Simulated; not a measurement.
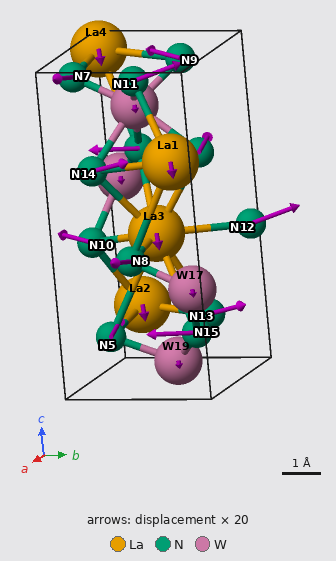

This is a relaxation of a defect cell of composition LaWN$_{3}$ (cell charge +1). The starting structure is drawn; purple arrows show the displacements, magnified 20 times.

A ball-and-stick model of the cell of the calculation, seen slightly off an axis.

All numbers below come from an electronic-structure code, DFT PBE+U, scalar-relativistic, plane waves, PAW.

The input:
```yaml
crystal:
  lattice:
    - [-5.6956149904, 0.0, 0.0]
    - [-2.8478074952, 4.9325472719, 0.0]
    - [-2.8478074952, 1.644182424, -9.2900539169]
  atoms:
    - { symbol: La, position: [0.7677925262, 0.7677925262, 0.6966224213] }
    - { symbol: La, position: [0.2677925262, 0.2677925262, 0.1966224213] }
    - { symbol: La, position: [0.5177925262, 0.5177925262, 0.4466224213] }
    - { symbol: La, position: [0.0177925262, 0.0177925262, 0.9466224213] }
    - { symbol: "N", position: [0.8257766161, 0.2758206586, 0.1694020111], spin: 0.083 }
    - { symbol: "N", position: [0.3257766161, 0.7758206586, 0.6694020111], spin: 0.083 }
    - { symbol: "N", position: [0.4790007141, 0.0258206586, 0.9194020111], spin: 0.083 }
    - { symbol: "N", position: [0.9790007141, 0.5258206586, 0.4194020111], spin: 0.083 }
    - { symbol: "N", position: [0.0258206586, 0.5757766161, 0.9194020111], spin: 0.083 }
    - { symbol: "N", position: [0.5258206586, 0.0757766161, 0.4194020111], spin: 0.083 }
    - { symbol: "N", position: [0.5757766161, 0.4790007141, 0.9194020111], spin: 0.083 }
    - { symbol: "N", position: [0.0757766161, 0.9790007141, 0.4194020111], spin: 0.083 }
    - { symbol: "N", position: [0.2758206586, 0.7290007141, 0.1694020111], spin: 0.083 }
    - { symbol: "N", position: [0.7758206586, 0.2290007141, 0.6694020111], spin: 0.083 }
    - { symbol: "N", position: [0.7290007141, 0.8257766161, 0.1694020111], spin: 0.083 }
    - { symbol: "N", position: [0.2290007141, 0.3257766161, 0.6694020111], spin: 0.083 }
    - { symbol: W, position: [0.8924649799, 0.8924649799, 0.3226050603] }
    - { symbol: W, position: [0.3924649799, 0.3924649799, 0.8226050603] }
    - { symbol: W, position: [0.6424649799, 0.6424649799, 0.0726050603] }
    - { symbol: W, position: [0.1424649799, 0.1424649799, 0.5726050603] }
total_charge: 1
basis:
  ecutwfc: 420
  xc_grid: 2
kpoints:
  mp_grid: { grid: [3, 3, 3], shift: [0.0, 0.0, 0.0] }
hamiltonian:
  xc: pbe
  hubbard: { sites: [{ species: "N", l: p, u_eff: 4.0 }] }
scf:
  occupations: { method: gaussian, width: 0.02 }
  lower_state_search: "off"
output:
  forces: true
  stress: false
  eigenvalues: true
  populations: true
  write_density: true
  write_potential: true
  elf: true
  volumetric_format: npy
magnetization:
  spin_polarized: true
relax:
  adjacent_minimum: "off"
  f_tol: 0.03
  max_steps: 20
```

Run as
```bash
dft run input.yaml --threads 8 --pin off --max-ram 14336MiB --backend cpu --events-out ev --progress --plain --runs-dir out
```

> Atoms of which element are displaced furthest, and by how much?

Nitrogen: up to 0.071 Å, against 0.024 Å for lanthanum.

> What did the optimiser do to the structure, and how much energy did it gain?

Over 4 accepted moves (5 points after the start) the energy falls by 67.1 meV per cell of the calculation. The largest force component goes from 0.19 to 0.025 eV/Å. The line search rejected the trial step at point 4 of the run. The largest moves, 0.071 Å, are those of 12 atoms (N5, N6, N7, N8 and others). N11 goes roughly along [−1 1 0]. Largest moves by element: N 0.071 Å, La 0.024 Å, W 0.012 Å. The cell doesn't change. Some distances before and after: La1–N14 3.134 → 3.062 Å, La1–N14 (another image) 2.585 → 2.651 Å, La1–N10 3.071 → 3.038 Å, N10–W20 2.188 → 2.162 Å. Bond angles that change, for instance: W17–N13–W19 160.1° → 163.7°, La3–N13–La4 167.5° → 170.4°, La2–N13–W19 100.9° → 98.3°. The run took 43 s on 8 threads of Intel(R) Xeon(R) Platinum 8259CL CPU @ 2.50GHz (Skylake/Cascade Lake) (shared host), peak memory 1.6 GiB.

Limits of the set-up: the periodic images lie only 5.7 Å apart, so the values are limited by the cell's size; the cell is charged, on a uniform background, and energies carry no finite-size correction.
